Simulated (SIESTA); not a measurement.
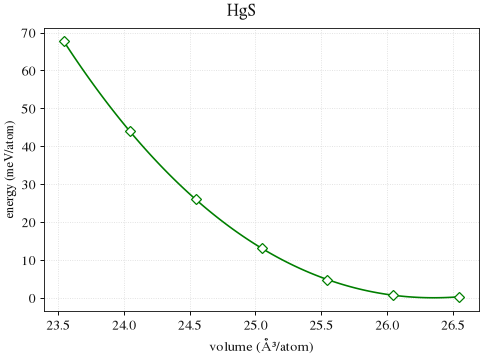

Plotted: energy against volume for HgS, space group F-43m (No. 216).

Structure:
```
CELL_PARAMETERS angstrom
0.00000 2.92585 2.92585
2.92585 0.00000 2.92585
2.92585 2.92585 0.00000
ATOMIC_POSITIONS crystal
Hg 0.00000 0.00000 0.00000
S 0.75000 0.75000 0.75000
```

Calculation (SIESTA 5.4.2): DFT in numerical atomic orbitals with pseudopotentials, no spin polarisation; energies at scaled volumes of the given cell, shape and fractions fixed, counted from the fit's minimum, third-order Birch-Murnaghan fit. Level: PBE with D3(BJ).

- k mesh: 8×8×8
- occupations: Fermi–Dirac
- smearing width: 0.05 eV
- potentials: PseudoDojo 0.4 standard, converted to PSML
- program settings: basis DZP, mesh cutoff 800 Ry

### Give the fitted equation-of-state parameters.

A third-order Birch–Murnaghan fit gives V0 = 26.36 Å³/atom, B0 = 58.9 GPa and B′ = 4.5.

Note: short basis over semicore shells; spin-orbit coupling left out, heavy elements; valence orbitals made in semicore potential.

The computed values:

```tsv
volume (Å³/atom)	energy (meV/atom)
23.54	67.68
24.05	43.96
24.55	26.01
25.05	13.07
25.55	4.82
26.05	0.66
26.55	0.26
```

Cost: the PBE+D3(BJ) equation of state behind this (2 atoms in its input) took 2.1 min on one thread of Arm Neoverse V1. The host was shared with other jobs, which can slow a run.
